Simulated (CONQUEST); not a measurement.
ScAs: converge calculation

ScAs (P1, 4 atoms in the cell), computed with Kohn-Sham DFT of a periodic cell, PBE, PseudoDojo NC PBE, no spin polarisation (CONQUEST 1.3).

The structure derives from an entry of the Crystallography Open Database. It belongs to a series of runs on one base structure; here: grid_cutoff = 220.

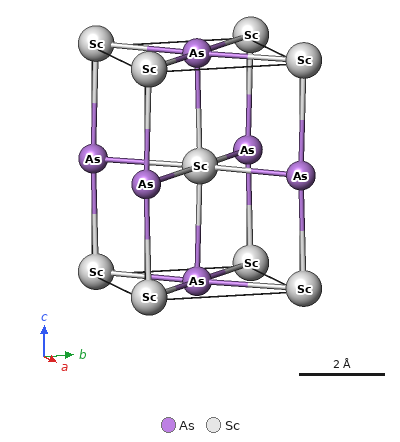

The input geometry (ball-and-stick view of the cell of the calculation, seen slightly off an axis). Near neighbours in the crystal (not all of them lie inside the picture): As has 6 Sc at 2.67 to 2.79 Å; Sc has 6 As at 2.67 to 2.79 Å.

**Summary**

| quantity | value |
| --- | --- |
| outcome | converged |
| space group (tolerance 0.01 Å) | P1 (1) |
| electrons treated | 52 |
| free energy | −8410.7005 eV |
| Fermi energy of the self-consistent step | −6.106 eV |
| gap on the k-point mesh | none (metallic) |
| pressure | 1.52 GPa |
| largest force (length of the vector) | 0.463 eV/Å |
| hardware | 1 thread of AMD EPYC (Zen 3), 16 GiB of memory available, shared host |
| wall time | 2.3 min |
| peak memory | 2.5 GiB |

**The input**
```
IO.Title ScAs
IO.Coordinates coords.dat
IO.FractionalAtomicCoords T
IO.Iprint 2
IO.Iprint_init 1
General.NumberOfSpecies 2
General.PseudopotentialType hamann
AtomMove.TypeOfRun static
AtomMove.FullStress T
Grid.GridCutoff 220
DM.SolutionMethod diagon
Diag.MPMesh T
Diag.GammaCentred T
Diag.MPMeshX 5
Diag.MPMeshY 5
Diag.MPMeshZ 4
Diag.kT 0.00183747
minE.SCTolerance 1e-6
SC.MaxIters 100
IO.AtomChargeOutput T
%block ChemicalSpeciesLabel
1 74.920 As
2 44.960 Sc
%endblock
```

Run as:
```bash
OMP_NUM_THREADS=1 Conquest
```

**The program's output**
```
Simulation cell dimensions:     7.3012 a0 x     7.3012 a0 x    10.3255 a0

      Atomic coordinates (a0)
         Atom         X         Y         Z  Species
            1    0.0257    0.0296    5.2678        1
            2    3.6763    3.6802    0.1050        1
            3    0.0612    0.1575    0.1501        2
            4    3.7118    3.8081    5.3128        2

         Monkhorst-Pack mesh:   5 x   5 x   4 gamma-centred
        This calculation includes non-local pseudopotentials,
         with a maximum core radius of      8.11966410

    Job title: ScAs
    Job to be run: static calculation

    Ground state search:
      Support functions represented with PAO basis
      1:1 PAO to SF mapping
      Non-spin-polarised electrons
      Solving for the K matrix using diagonalisation
      Using Fermi-Dirac smearing

    Integration grid size:     60 x   60 x   72

    Integration grid spacing:  0.122 a0 x 0.122 a0 x 0.143 a0

    Number of species:  2
    --------------------------------------------------------
    |   #  mass (au)  Charge (e)  SF Rad (a0)  NSF  Label  |
    --------------------------------------------------------
    |   1     74.920      15.000        7.170   18  As     |
    |   2     44.960      11.000        8.318   19  Sc     |
    --------------------------------------------------------
          SCF tolerance:                 0.00000100
          SCF iterations:               100

    The functional used will be GGA PBE96

           radial cut-off to be used is taken to be max PAO cut-off radius for this species:    6.962356

           greatest ang. mom. for making density from PAOs:  2

           radial cut-off to be used is taken to be max PAO cut-off radius for this species:    8.119664

           greatest ang. mom. for making density from PAOs:  2
    Minimum blocs/proc is     4050. Maximum blocs/proc is     4050
    set_atom_dens: In set_atomic_density, electrons :      52.000000000000
 matrix_size & matrix_size_padH =           74          74

    Screened ion int: energy:    -235.362306487615 Ha

    new_SC_potl: Starting.  Tolerance:  0.10000E-05

    PulayMixSC: Starting Pulay mixing, A_up =  0.500 A_dn =  0.500
    PulayMixSC: Spin non-polarised calculation.
          Harris-Foulkes Energy            :      -309.108885065789138 Ha
          GroundState Energy (E-(1/2)TS)   :      -309.108993188523073 Ha
          Free Energy (E-TS)               :      -309.109101311257007 Ha
          DFT Total Energy                 :      -309.044272125119619 Ha
          Total number of electrons        :        51.999999999999858
    PulayMixSC: Pulay iteration     1 residual:              0.21064E-02
          Harris-Foulkes Energy            :      -309.094556370904684 Ha
          GroundState Energy (E-(1/2)TS)   :      -309.094594801104677 Ha
          Free Energy (E-TS)               :      -309.094633231304726 Ha
          DFT Total Energy                 :      -309.068916856824103 Ha
          Total number of electrons        :        52.000026858238478
    PulayMixSC: Pulay iteration     2 residual:              0.12949E-02
          Harris-Foulkes Energy            :      -309.087560883466551 Ha
          GroundState Energy (E-(1/2)TS)   :      -309.087611041618800 Ha
          Free Energy (E-TS)               :      -309.087661199771105 Ha
          DFT Total Energy                 :      -309.086934066276967 Ha
          Total number of electrons        :        52.000037918727529
    PulayMixSC: Pulay iteration     3 residual:              0.42230E-03
          Harris-Foulkes Energy            :      -309.087495270986267 Ha
          GroundState Energy (E-(1/2)TS)   :      -309.087537997410095 Ha
          Free Energy (E-TS)               :      -309.087580723833980 Ha
          DFT Total Energy                 :      -309.087370861294630 Ha
          Total number of electrons        :        52.000056043153847
    PulayMixSC: Pulay iteration     4 residual:              0.10099E-03
          Harris-Foulkes Energy            :      -309.087452223107789 Ha
          GroundState Energy (E-(1/2)TS)   :      -309.087497669049981 Ha
          Free Energy (E-TS)               :      -309.087543114992229 Ha
          DFT Total Energy                 :      -309.087447949633201 Ha
          Total number of electrons        :        52.000056726723322
    PulayMixSC: Pulay iteration     5 residual:              0.15867E-04
          Harris-Foulkes Energy            :      -309.087451286213479 Ha
          GroundState Energy (E-(1/2)TS)   :      -309.087496384518261 Ha
          Free Energy (E-TS)               :      -309.087541482823042 Ha
          DFT Total Energy                 :      -309.087450767042355 Ha
          Total number of electrons        :        52.000056590689482
    PulayMixSC: Pulay iteration     6 residual:              0.56624E-05
          Harris-Foulkes Energy            :      -309.087451431780892 Ha
          GroundState Energy (E-(1/2)TS)   :      -309.087496399013162 Ha
          Free Energy (E-TS)               :      -309.087541366245489 Ha
          DFT Total Energy                 :      -309.087451427815495 Ha
          Total number of electrons        :        52.000054660285919
    PulayMixSC: Pulay iteration     7 residual:              0.45919E-06
    PulayMixSC: Reached SCF tolerance of  0.45919E-06 after      7 iterations
      | Number of electrons      =        52.000055
      |* band energy as 2Tr[K.H] =       -59.118746733605406 Ha
      |  screened ion-ion energy =      -235.362306487615115 Ha
      |  Ha correction           =         0.538245719290423 Ha
      |  XC correction           =       -15.144631543753443 Ha
      | GS Energy as E-(1/2)TS   =      -309.087496399013162 Ha
      | Free Energy as E-TS      =      -309.087541366245489 Ha
      |* Harris-Foulkes energy   =      -309.087451431780892 Ha
      |* DFT total energy        =      -309.087451427815495 Ha
      |  estimated accuracy      =        -0.000000003965397 Ha

    force: Forces on atoms (Ha/a0)
    force:  Atom   X              Y              Z
    force:     1   0.0021766401   0.0079821784   0.0029571399
    force:     2   0.0021766401   0.0079821784   0.0029571399
    force:     3  -0.0022846376  -0.0081792424  -0.0029990358
    force:     4  -0.0022846376  -0.0081792424  -0.0029990358

    force: Maximum force :        0.00817924(Ha/a0) on atom         4 in y direction
    force: Force Residual:        0.00889695 Ha/a0
    force: Total stress:         -1.56427525    -0.09577719     0.02091856 GPa
                            -0.09577719    -1.47225546     0.06892056
                             0.02091856     0.06892056    -1.52390923
    force: Average pressure:      1.52014665 GPa

    force: Finished force
    get_E_and_F: Change in energy during last step of electronic optimisation: -0.14557E-06

    BIBLIOGRAPHY: Please consider citing the following references in the conquest.bib file

    CONQUEST:         Bowler2002pt, Miyazaki2004, Nakata2020
    Basis:            Bowler2019
    DM:               Bowler:2006xr
    Pseudopotentials: Hamann2013, Bowler2019
    XC functional:    Perdew1996
```

**File coords.dat**
```
    7.3012052908     0.0000000000     0.0000000000
    0.0000000000     7.3012052908     0.0000000000
    0.0000000000     0.0000000000    10.3254635450
4
  0.0035200000   0.0040570000   0.5101710000 1 T T T
  0.5035200000   0.5040570000   0.0101710000 1 T T T
  0.0083810000   0.0215650000   0.0145330000 2 T T T
  0.5083810000   0.5215650000   0.5145330000 2 T T T
```

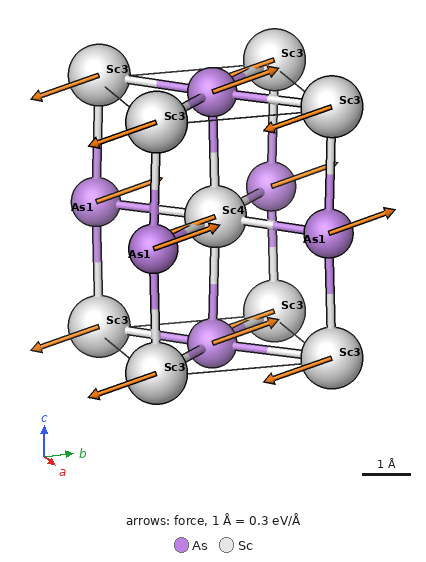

Forces on the atoms as orange arrows (ball-and-stick view of the cell of the calculation, seen slightly off an axis; atoms are numbered from 1 in the order of the input). The largest act on Sc3, Sc4 (0.46 eV/Å); As1, As2 (0.45 eV/Å). The geometry is not a stationary point of this energy.

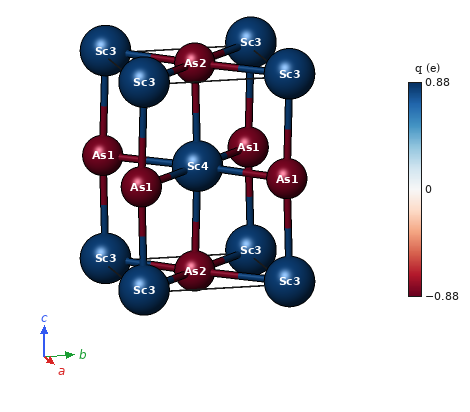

Mulliken charges, as the colour of each atom (ball-and-stick view of the cell of the calculation, seen slightly off an axis; atoms are numbered from 1 in the order of the input). By element: As −0.84 and Sc +0.84 e.
